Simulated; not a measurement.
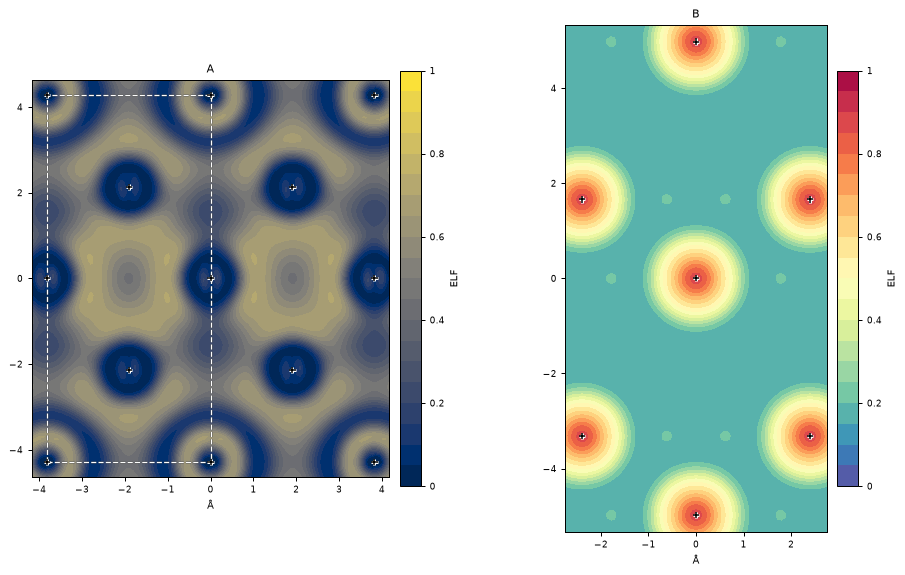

The ELF of 2 systems, each on a plane through atoms (crosses mark nuclei in the plane).

These are results of DFT r2SCAN, scalar-relativistic, plane waves, PAW, not measurements.

System 1: TiAl3, the (010) plane of the conventional cell. Space group I4/mmm; a cell that goes back to a database of computed crystals (as listed there, or changed since), not necessarily the ambient phase; computed without spin polarisation.

```yaml
crystal:
  lattice:
    - [3.82400, 0.00000, 0.00000]
    - [0.00000, 3.82400, 0.00000]
    - [0.00000, 0.00000, 8.56383]
  atoms:
    - { symbol: Ti, position: [0.00000, 0.00000, 0.00000] }
    - { symbol: Ti, position: [0.50000, 0.50000, 0.50000] }
    - { symbol: Al, position: [0.00000, 0.00000, 0.50000] }
    - { symbol: Al, position: [0.50000, 0.50000, 0.00000] }
    - { symbol: Al, position: [0.00000, 0.50000, 0.25000] }
    - { symbol: Al, position: [0.50000, 0.00000, 0.75000] }
    - { symbol: Al, position: [0.50000, 0.00000, 0.25000] }
    - { symbol: Al, position: [0.00000, 0.50000, 0.75000] }
```

System 2: Ag, the (110) plane of the conventional cell. Space group P6₃/mmc; a structure from a database of computed crystals, not necessarily the ambient phase; changed on purpose from its base cell (biaxial strain in the a-b plane, c and atoms relaxed: -1.0 %).

```
Ag
1.0
     2.87464    0.00000    0.00000
    -1.43732    2.48951    0.00000
     0.00000    0.00000    4.79353
Ag
2
Direct
  0.33333 0.66667 0.25000
  0.66667 0.33333 0.75000
```

Q: Which map belongs to which system?

A: Panel A is system 1, TiAl3: the plane holds Ti and Al. Ti–Al (2.87 Å): the ELF is about 0.40 at the midpoint. Panel B is system 2, Ag: the plane holds Ag. Ag–Ag (2.92 Å): the ELF is about 0.15 at the midpoint: no localised pair shows between them.

Run times: of two timed runs behind this (r2SCAN cell relaxation; inputs of 2 to 4 atoms), the shorter took 93 s of wall time and the longer 2.6 min, on one thread of Arm Neoverse V1 or Intel Xeon Platinum 8488C (Sapphire Rapids). Launch command: `dft run input.yaml --threads 1 --pin off --max-ram 2560MiB --backend cpu --events-out ev --progress --plain --runs-dir out`. The hosts were shared, so the times are rough. The program was a development build.
